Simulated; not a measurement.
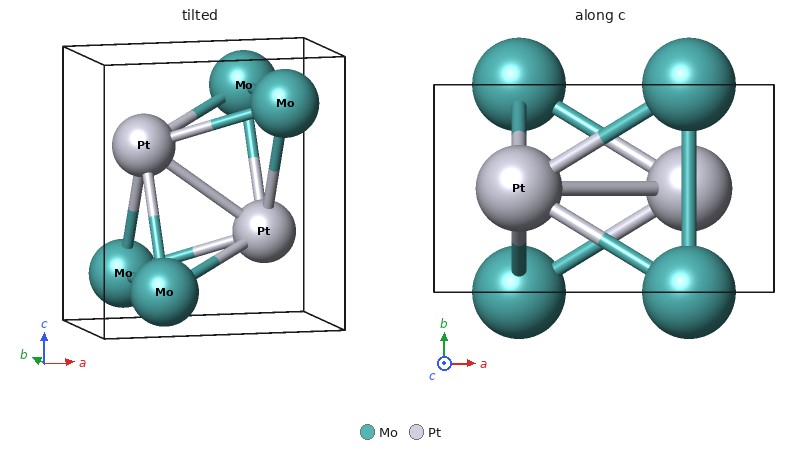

Drawn in the ball-and-stick manner and seen slightly off an axis and along the c axis. The conventional unit cell is drawn as a box.

MoPt, space group Pmma (No. 51), a = 4.502 Å, b = 2.749 Å, c = 4.970 Å, α = 90.00°, β = 90.00°, γ = 90.00°. The cell started as a structure listed in the Materials Project. Earlier steps of the study may have refined or changed the cell and positions. It went into a calculation with the program.

This one geometry was computed with an electronic-structure code (DFT, plane waves, PAW) at four levels of theory: r2SCAN, PBE with spin-orbit coupling, PBE and PBEsol.

Which level gives the highest pressure at this volume, and what does that say about its equilibrium volume?

Highest: PBE with spin-orbit coupling (-0.3 GPa) and PBE (0.0 GPa), which points to the largest equilibrium volume. Lowest, with the smallest volume: PBEsol (-9.3 GPa). Levels within 0.5 GPa of each other can't be told apart.

How does the band gap change with the level of theory?

All levels give a metal.

Collect the results in a table.

| level | cutoff (eV) | k-mesh of the run's cell | gap (eV) | pressure (GPa) |
| --- | --- | --- | --- | --- |
| r2SCAN | 500 | 10×16×8 | metal | -4.7 |
| PBE with spin-orbit coupling | 420 | 10×16×8 | metal | -0.3 |
| PBE | 420 | 10×16×8 | metal | 0.0 |
| PBEsol | 420 | 10×16×8 | metal | -9.3 |

Gaps are taken on the k-mesh, the band path or extra points of each run.

Wall-clock times with 4 atoms in the input: PBEsol single point, 71 s; PBE single point, 72 s; r2SCAN single point, 2 min; PBE single point with spin-orbit coupling, 2.9 min. They ran on one thread of Intel Xeon 6975P-C (Granite Rapids). The times give a sense of scale, and aren't a controlled comparison. The hosts were shared with other jobs. The program was a development build.
